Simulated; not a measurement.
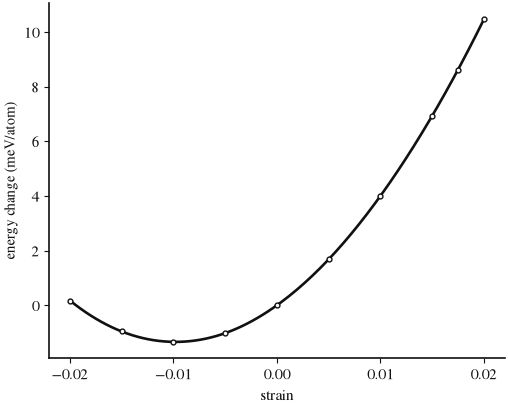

The picture above shows the energy change against strain.

Method: homogeneous strain of a crystal along one Voigt pattern with engineering shear, fractional coordinates fixed, by plane-wave density functional theory with PAW datasets, free energies less that of the undisturbed cell, pressure positive in compression; scalar-relativistic. Level: PBEsol, no spin polarisation.

For which of these solids was it computed?
A. AlRu, Pm-3m (No. 221), 13.4 Å³/atom, strain pattern [0, 0, 1, 0, 0, 0]
B. Sr, Im-3m (No. 229), 57.0 Å³/atom, strain pattern [0, 1, 0, 0, 0, 0]
C. Ta₂C, P-3m1 (No. 164), 13.6 Å³/atom, strain pattern [1, 0, 0, 0, 0, 0]
D. TiPd, Pm-3m (No. 221), 16.1 Å³/atom, strain pattern [1, -1, 0, 0, 0, 0]

A, AlRu: energy change from −1.34 meV/atom to 10.46 meV/atom. The others give: Sr, energy change from −17.86 meV/atom to 82.00 meV/atom; TiPd, energy change from −33.98 meV/atom to 0.00 meV/atom; Ta₂C, energy change from 0.00 meV/atom to 89.67 meV/atom.

For AlRu, limits of the calculation: reference crystal is not relaxed.

For Sr, limits of the calculation: reference crystal is not relaxed.

For TiPd, limits of the calculation: reference crystal is not relaxed.

Cost: 38 of the runs behind this (PBEsol single point) needed 1.7 to 31 s of wall time each (median 9 s), on 1 to 2 threads of various AMD EPYC, Arm Neoverse and Intel Xeon processors. Launch command of the longest: `dft run input.yaml --threads 1 --pin off --max-ram 2560MiB --backend cpu --events-out ev --progress --plain --runs-dir out`. The hosts were shared with other jobs. The program was a development build.
